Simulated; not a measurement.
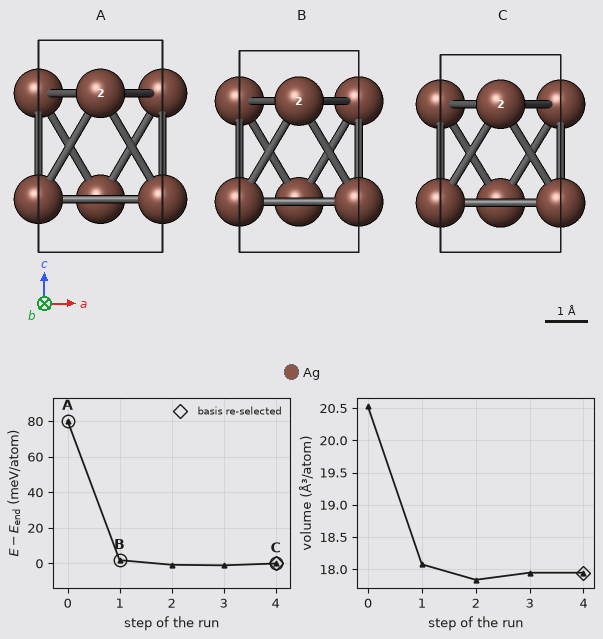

Frames of a relaxation of a crystal of Ag (a generated structure, set up in Cmcm) (coarse preliminary run), marked on the history of the run. A ball-and-stick model of the conventional cell (2 times the calculation's cell), seen along the b axis. Lengths and directions refer to the drawn axes.

Case: Au → Ag on all its sites, cell and atoms relaxed.

The calculation used an electronic-structure code, DFT PBE, scalar-relativistic, plane waves, PAW. (plane-wave cutoff 420 eV; k-point mesh 8 × 8 × 4; occupations gaussian; smearing width 0.1 eV; no spin polarisation; cell and atoms relaxed; force threshold 0.05 eV/Å; at most 60 steps)

Describe the path.

Answer. Over 3 accepted moves (4 points after the start) the energy falls by 80.2 meV per atom. The largest force component goes from 0.0059 to 0.0036 eV/Å. The pressure goes from −8.08 to 0.02 GPa. At 1 point the geometry stayed and the basis and grid were re-selected for the new cell (energy shift of 1.0 meV per atom at most each time). The largest moves relative to the cell, 0.013 Å, are those of Ag atoms. Cell: a 2.993 → 2.898 Å (−3.2 %), b 5.369 → 5.205 Å (−3.1 %), c 5.110 → 4.760 Å (−6.9 %). Volume −12.6 %. Near-neighbour distances that change, for instance: Ag–Ag 3.103 → 2.914 Å, Ag–Ag 3.102 → 2.934 Å, Ag–Ag 3.074 → 2.979 Å, Ag–Ag 2.993 → 2.898 Å. The space group stays Cmcm (No. 63). Energy changes below include the shifts from bases selected anew. From step 0 to 1: volume −11.9 %, energy −78.4 meV per atom. From step 1 to 4: volume −0.7 %, energy −1.9 meV per atom.

The PBE cell relaxation behind this (2 atoms in its input) needed 10 s of wall time on one thread of Intel Xeon Platinum 8375C (Ice Lake), with a peak memory of 0.42 GiB. Launch command: `dft run input.yaml --threads 1 --pin off --max-ram 2560MiB --backend cpu --events-out ev --progress --plain --runs-dir out`. The host was shared with other jobs. The program was a development build.
